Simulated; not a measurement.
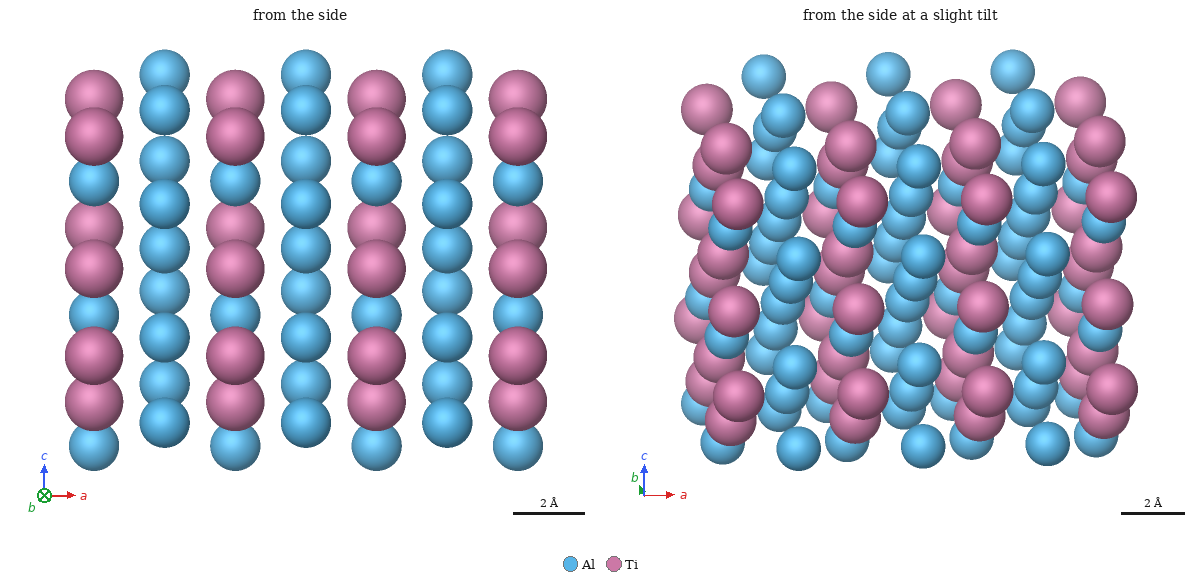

A spheres-only picture of a periodic slab, seen from the side and from the side at a slight tilt. The surface normal points up in side views; the vacuum is left out. 3×2 cells are drawn in the plane, with atoms at the edges repeated.

The cell holds 6 Ti, 12 Al. The slab was cut from bulk TiAl2 (Cmmm).

### Which atoms form the outer planes?

The top face ends in Al, the bottom face in Al.

### How far does the slab extend along the normal?

About 11 Å from the lowest to the highest atom.

### Give the Miller indices of the face.

(1 1 0).

Theory: DFT PBE, scalar-relativistic, plane waves, PAW. Numerical settings: an energy cutoff of 420 eV, a 9×6×1 k-point grid, Gaussian smearing of 0.1 eV, no spin polarisation.

### What is the work function on either side?

4.16 eV at the top and 4.52 eV at the bottom.

The model was built from a structure based on an entry of the Crystallography Open Database, from which, or from its relaxed cell, a slab was cut. The atoms were relaxed in a fixed cell with DFT PBE, scalar-relativistic, plane waves, PAW.

Run time: the PBE relaxation behind this (18 atoms in its input) needed 1.8 min of wall time on 2 threads of AMD EPYC 9R45 (Zen 5), with a peak memory of 1.4 GiB. Launch command: `dft run input.yaml --threads 2 --pin off --max-ram 5120MiB --backend cpu --events-out ev --progress --plain --runs-dir out`. The host was shared with other jobs. The program was a development build.
